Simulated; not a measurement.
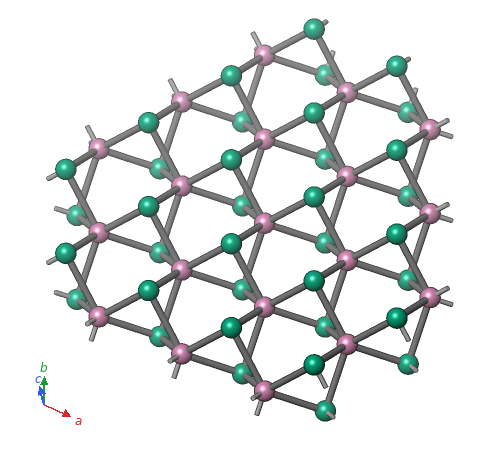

The picture shows a finite piece of the underlying net of a crystal structure, nodes on the atoms' positions. Nodes are coloured by topological kind. One layer is drawn. Short stubs are edges that leave the cut-out.

Classify the net: periodicity, connectivity, name.

Answer. A binodal (3,6)-connected, two-periodic (layers) net. It is the net of the trigonal-prismatic layers of 2H-MoS2.

Give point symbol and coordination sequence of each kind of node.

Answer. 3-connected node: 4^3, sequence 3, 13, 9, 24, 15, 36; 6-connected node: 4^3.6^12, sequence 6, 6, 18, 12, 30, 18.

Where the net comes from. The compound is WS2 (space group R3m, No. 160), taken as a calculation's input that goes back to an entry of the Crystallography Open Database (an earlier step may have relaxed or displaced it). Bonds are taken as S–W below 2.7 Å; no other contact counts. Atoms with one bond or none are removed and atoms with two bonds are replaced by edges, until no such atom is left. S is a 3-connected node; W is a 6-connected node, in the ratio 2:1.

The HSE06 single point behind this (3 atoms in its input) needed 8.1 s of wall time on 4 threads of Intel Xeon 6975P-C (Granite Rapids). The command was `dft run input.yaml --threads 4 --pin off --max-ram 3686MiB --backend cpu --events-out ev --progress --plain --runs-dir out`. The host was shared with other jobs. The program was a development build.
